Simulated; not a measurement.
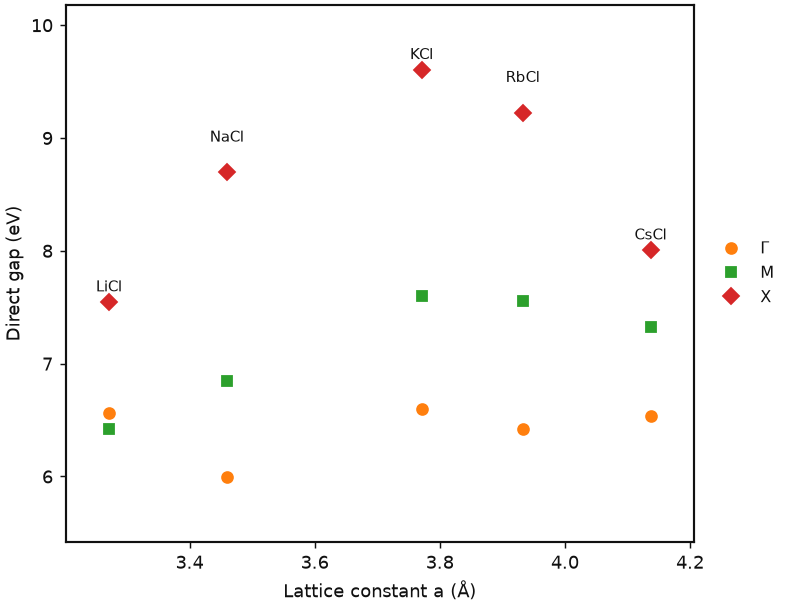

Direct gap at each named k point, for five CsCl-type crystals against the lattice constant, each in a cell relaxed with r2SCAN. All by the program with HSE06, without spin-orbit coupling, no moments; potentials: built-in PAW set.

> How does the value at Γ change from Li to Cs?

LiCl 6.56, NaCl 5.99, KCl 6.60, RbCl 6.42 and CsCl 6.54 eV: it doesn't move in one direction down the group.

```
compound  a (Å)  k mesh  Γ (eV)  M (eV)  X (eV)  smallest gap found (eV)
    LiCl  3.271   6×6×6    6.56    6.42    7.54                     5.68
    NaCl  3.460   6×6×6    5.99    6.84    8.70                     5.43
     KCl  3.771   6×6×6    6.60    7.60    9.60                     6.37
    RbCl  3.932   4×4×4    6.42    7.56    9.22                     6.32
    CsCl  4.137   4×4×4    6.54    7.33    8.00                     6.54
```

The PAW data sets were made with another functional. The usual form of LiCl is rocksalt. The usual form of NaCl is rocksalt. The usual form of KCl is rocksalt. The usual form of RbCl is rocksalt. CsCl: spin-orbit coupling is left out, which matters for Cs. In LiCl, NaCl, KCl and RbCl the smallest gap is indirect or lies off these points.

Cost: 5 timed runs behind this (HSE06 single point; inputs of 2 atoms) took 9.8 s to 2 min of wall time each (median 18 s), on 2 to 4 threads of Arm Neoverse V1 or Arm Neoverse V2 (where recorded). Some hosts were shared, so the times are rough. The program was a development build.
